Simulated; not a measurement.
Cu3Pd: several calculations on one system

## 1. Vibrations

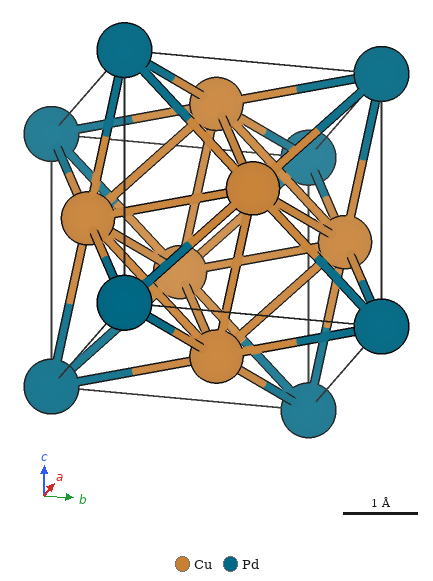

Normal modes of a crystal of Cu3Pd at 0.98 times its rest volume, space group Pm-3m (No. 221), at the zone centre. The picture is a ball-and-stick view of the cell of the calculation, seen from a free direction.

The calculation used DFT PBEsol, scalar-relativistic, plane waves, PAW.

Input
```yaml
crystal:
  lattice:
    - [3.6304192684, 0.0, 0.0]
    - [0.0, 3.6304192684, 0.0]
    - [0.0, 0.0, 3.6304192684]
  atoms:
    - { symbol: Cu, position: [0.0, 0.5, 0.5] }
    - { symbol: Cu, position: [0.5, 0.0, 0.5] }
    - { symbol: Cu, position: [0.5, 0.5, 0.0] }
    - { symbol: Pd, position: [0.0, 0.0, 0.0] }
basis:
  ecutwfc: 420
kpoints:
  mp_grid: { grid: [12, 12, 12] }
hamiltonian:
  xc: pbesol
scf:
  occupations: { method: fermi_dirac, width: 0.15 }
output:
  eigenvalues: true
phonons:
  method: dfpt
  eigenvectors: true
```

Launched with:
```bash
dft run input.yaml --threads 1 --pin off --max-ram 3072MiB --backend cpu --events-out ev --progress --plain --runs-dir out
```

The frequencies depend somewhat on the k-mesh and the smearing.

**Which optical modes does it have, at what frequencies, and is it stable there?**

The calculation's cell holds 4 atoms, so there are 9 optical modes, in 3 levels. The optical modes span 2T₁u + T₂u. No level is unstable.

```csv
level,symmetry,frequency (cm⁻¹),activity
1,T₁u,159,infrared-active
2,T₂u,192,silent
3,T₁u,262,infrared-active
```

The crystal is a metal, so free carriers screen the infrared response.

The displacement patterns (one member of each degenerate set):

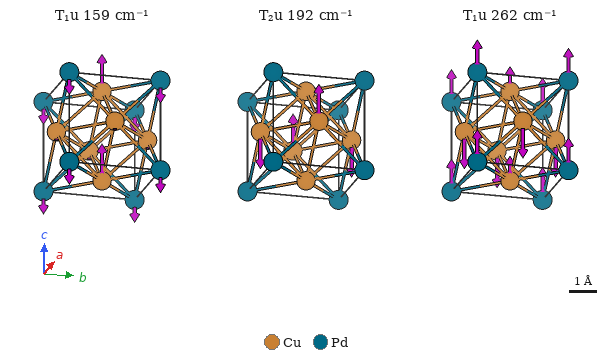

## 2. Vibrations

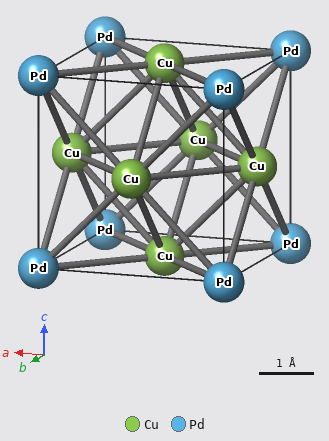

Lattice vibrations of crystalline Cu$_{3}$Pd at 1.02 times its rest volume, space group Pm-3m (No. 221), at the zone centre. A ball-and-stick model of the cell of the calculation, seen from a free direction.

Computed with DFT PBEsol, scalar-relativistic, plane waves, PAW. Set-up: plane-wave cutoff 420 eV; k-point mesh 12 × 12 × 12; occupations fermi dirac; smearing width 0.15 eV; no spin polarisation.

The frequencies depend somewhat on the k-mesh and the smearing.

### List the optical modes.

The calculation's cell holds 4 atoms, so there are 9 optical modes, in 3 levels. The optical modes span 2T₁u + T₂u. No level is unstable.

| level | symmetry | frequency (cm⁻¹) | activity |
| --- | --- | --- | --- |
| 1 | T₁u | 146 | infrared-active |
| 2 | T₂u | 176 | silent |
| 3 | T₁u | 238 | infrared-active |

The crystal is a metal, so free carriers screen the infrared response.

The displacement patterns (one member of each degenerate set):

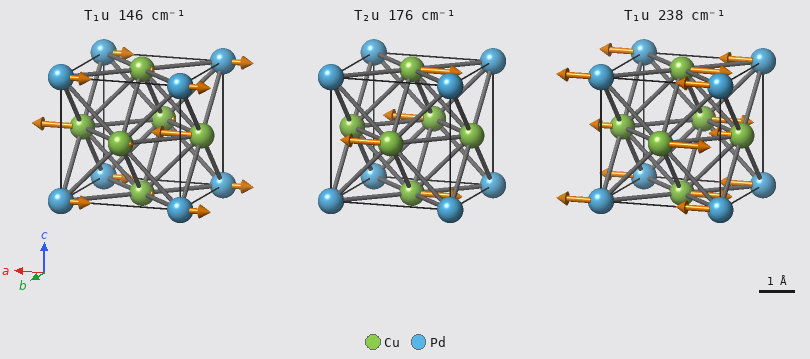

## 3. One mode

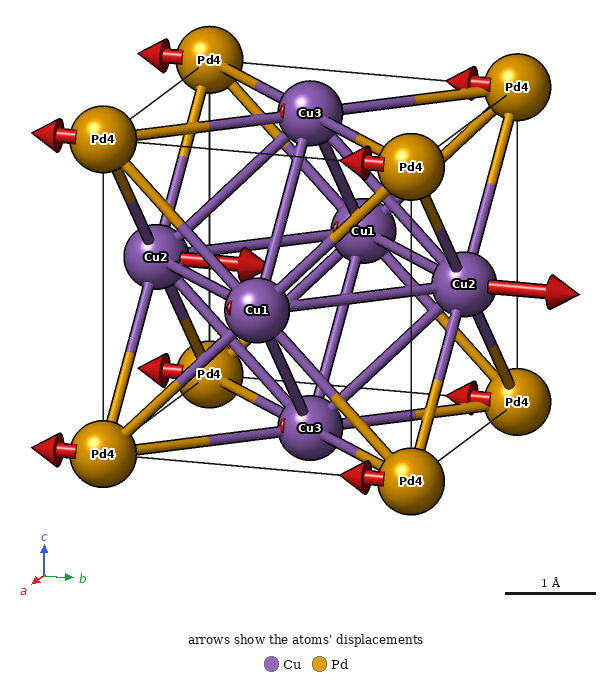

One vibrational mode of crystalline Cu₃Pd at the zone centre. Displacements are drawn as red arrows; their common scale and sign are arbitrary. The picture is a ball-and-stick view of the cell of the calculation, seen slightly off an axis.

Level of theory: DFT PBEsol, scalar-relativistic, plane waves, PAW. (plane-wave cutoff 420 eV; k-point mesh 12 × 12 × 12; occupations fermi dirac; smearing width 0.15 eV; no spin polarisation)

The frequencies depend somewhat on the k-mesh and the smearing.

What mode is this, and where does it lie in the spectrum?

This is the T₁u mode (triply degenerate; one member of the set is drawn) at 152 cm⁻¹, the lowest optical level, infrared-active by symmetry. All motion is along b; the kinetic energy is shared as Cu 70 %, Pd 30 %. The crystal is a metal, so free carriers screen the infrared response.

## 4. Softest mode

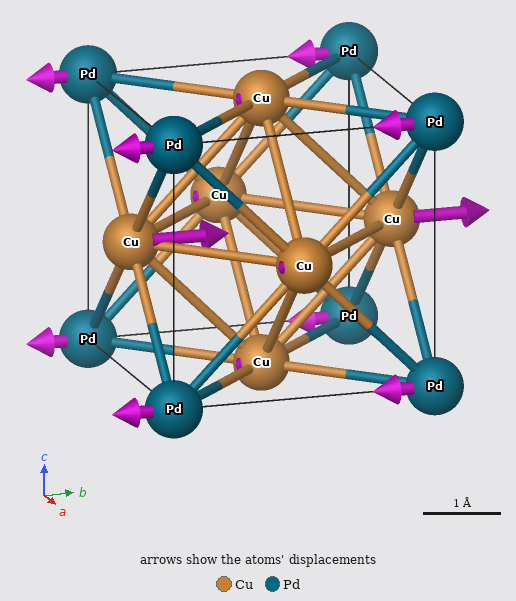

The lowest optical mode of crystalline Cu3Pd relaxed at 8 GPa, space group Pm-3m (No. 221), at the zone centre. The purple arrows give the relative displacements of the atoms. A ball-and-stick model of the cell of the calculation, seen slightly off an axis.

The calculation used DFT PBEsol, scalar-relativistic, plane waves, PAW. Set-up: plane-wave cutoff 420 eV; k-point mesh 12 × 12 × 12; occupations fermi dirac; smearing width 0.15 eV; target pressure 8 GPa; no spin polarisation.

The frequencies depend somewhat on the k-mesh and the smearing.

Question: Is the structure stable against all modes at this point?

Answer: Yes: this softest mode has a real frequency, and so have all others here. That speaks for this wave vector alone: the rest of the zone wasn't checked in this run. This is the T₁u mode (triply degenerate; one member of the set is drawn) at 4.95 THz, the lowest optical level, infrared-active by symmetry. All motion is along b; the kinetic energy is shared as Cu 69 %, Pd 31 %. The crystal is a metal, so free carriers screen the infrared response.

Cost: 4 timed runs behind this (PBEsol phonon) took 6.5 to 12 min of wall time each, on one thread of Arm Neoverse V1 or Arm Neoverse V2. The hosts were shared with other jobs. The program was a development build.
